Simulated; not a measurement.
System: TaRu, space group Cmmm (No. 65).

The given structure:
```yaml
crystal:
  lattice:
    - [1.65412, -2.34161, 0.00000]
    - [1.65412, 2.34161, 0.00000]
    - [0.00000, 0.00000, 4.16242]
  atoms:
    - { symbol: Ta, position: [0.50000, 0.50000, 0.50000] }
    - { symbol: Ru, position: [0.00000, 0.00000, 0.00000] }
```

How it was computed, with an electronic-structure code: homogeneous strain of a crystal along one Voigt pattern with engineering shear, fractional coordinates fixed, by plane-wave density functional theory with PAW datasets, free energies less that of the undisturbed cell; scalar-relativistic. Level: PBEsol, no spin polarisation.

- wave cutoff: 420 eV
- k mesh: 18×18×12
- occupations: Gaussian
- smearing width: 0.15 eV
- k shift: (0, 0, 0) (mesh steps)
- start: as given
- strain pattern: (1, 0, 0, 0, 0, 0) (xx yy zz yz xz xy with engineering shear)

Describe the result: the energy change and tensile stress summed over the strain pattern against strain. The strain takes the values −0.040, −0.030, −0.020, −0.010, 0.000, 0.010, 0.020, 0.030, 0.035, 0.040.

The energy falls towards negative values, so the start isn't a stationary minimum along this path. The energy change is −7.12 meV/atom at strain −0.040 and 48.91 meV/atom at 0.040; the lowest computed point is at strain −0.030 (−10.03 meV/atom), in a single well. The tensile stress summed over the strain pattern rises from −4.6 GPa at strain −0.040 to 16.3 GPa at 0.040, and changes sign near −0.026. The slope of stress against strain at the start, which at zero pressure is the clamped-ion constant C11, is 258 GPa.

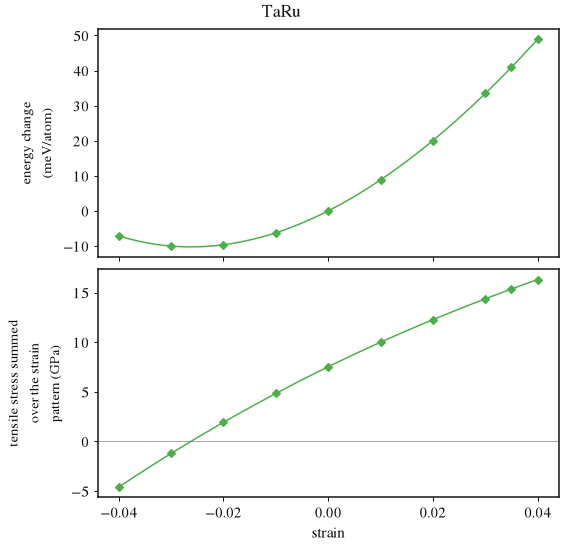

Caveats: reference crystal is not relaxed.

Time and hardware: 10 of the runs behind this (PBEsol single point; inputs of 2 atoms) took 27 to 46 s of wall time each (median 38 s), on one thread of Intel Xeon at 2.5 GHz (Skylake/Cascade Lake). Launch command: `dft run input.yaml --threads 1 --pin off --max-ram 2560MiB --backend cpu --events-out ev --progress --plain --runs-dir out`. The hosts were shared, and the program was a development build.
